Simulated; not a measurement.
System: BiTe, space group R-3m (No. 166).

The given structure:
```yaml
crystal:
  lattice:
    - [2.42271, 1.39875, 3.31729]
    - [-2.42271, 1.39875, 3.31729]
    - [0.00000, -2.79750, 3.31729]
  atoms:
    - { symbol: Bi, position: [0.50000, 0.50000, 0.50000] }
    - { symbol: Te, position: [0.00000, 0.00000, 0.00000] }
```

How it was computed, with an electronic-structure code: biaxial strain in the xy plane and strain along z of a crystal, fractional coordinates fixed, by plane-wave density functional theory with PAW datasets, free energies less that of the undisturbed cell. Level: PBEsol, no spin polarisation.

wave cutoff 420 eV; k mesh 12×12×12; occupations Gaussian; smearing width 0.15 eV; k shift (0, 0, 0) (mesh steps); start as given.

Predict the map of the energy change over strain zz and strain xx = yy. The grid: strain zz −0.05, −0.025, 0, 0.025, 0.05 ; strain xx = yy −0.05, −0.025, 0, 0.025, 0.05.

At the origin a neighbouring grid point lies 11 meV/atom lower, so the given structure isn't at the minimum of this landscape. The energy change is least, −14 meV/atom, at strain zz of −0.05 and strain xx = yy of 0, and largest, 168 meV/atom, at strain zz of 0.05 and strain xx = yy of 0.05. Near the origin the softest direction lies along strain zz, turned by about 18° so that strain xx = yy takes the opposite sign; the curvature across the valley is 17.2 times that along it.

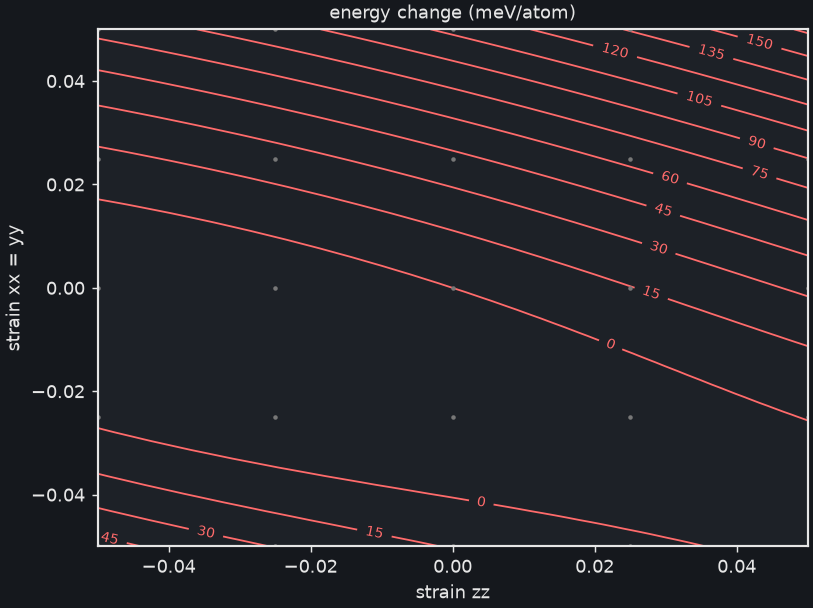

Caveats: reference crystal is not relaxed.

Cost: 25 of the runs behind this (PBEsol single point; inputs of 2 atoms) needed 21 to 35 s of wall time each (median 26 s), on one thread of Intel Xeon at 2.5 GHz (Skylake/Cascade Lake). Launch command: `dft run input.yaml --threads 1 --pin off --max-ram 2560MiB --backend cpu --events-out ev --progress --plain --runs-dir out`. The hosts were shared, so the times are rough. The program was a development build.
